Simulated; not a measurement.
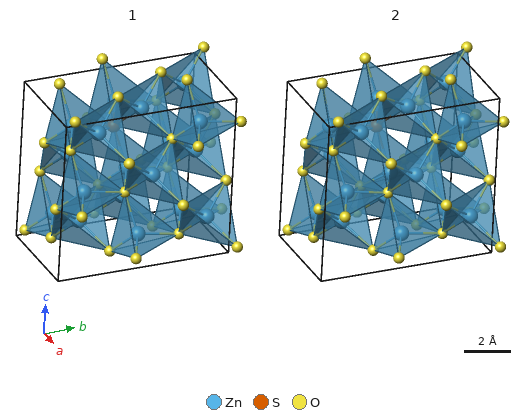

Two geometries of a defect cell of composition Zn18SO17, drawn at one scale. One is the start of a relaxation, the other its converged end. Style: polyhedral. Shown: the cell of the calculation (origin shifted), slightly off an axis.

The calculation used DFT PBEsol, scalar-relativistic, plane waves, PAW. Set-up: plane-wave cutoff 420 eV; k-point mesh 2 × 2 × 2; occupations gaussian; smearing width 0.02 eV; mesh shifted by (0.5, 0.5, 0.5); no spin polarisation; atoms relaxed in a fixed cell; force threshold 0.03 eV/Å; at most 40 steps.

### Which of the two is the end point?

Structure 2 is the relaxed one. After 4 geometry steps the energy has fallen by 1.899 eV per cell of the calculation. Largest force component: 4.3 eV/Å at the start, 0.021 eV/Å at the end. The largest moves, 0.25 Å, are those of Zn atoms. By element the largest moves are Zn 0.25 Å, O 0.10 Å, S 0.01 Å. The cell stays as it was. Near-neighbour distances that change, for instance: S–Zn 1.976 → 2.223 Å, O–Zn 1.969 → 1.929 Å, O–Zn 1.976 → 1.952 Å, O–Zn 1.976 → 1.986 Å. Bond angles that change, for instance: S–Zn–O 110.2° → 103.1°, Zn–O–Zn 110.2° → 103.9°, O–Zn–O 108.7° → 115.0°. Cost: 27 s on 8 threads of Arm Neoverse V1, with other jobs on the host, peak memory 1.2 GiB.

Limits of the set-up: the periodic images lie only 7.6 Å apart, so the values are limited by the cell's size.
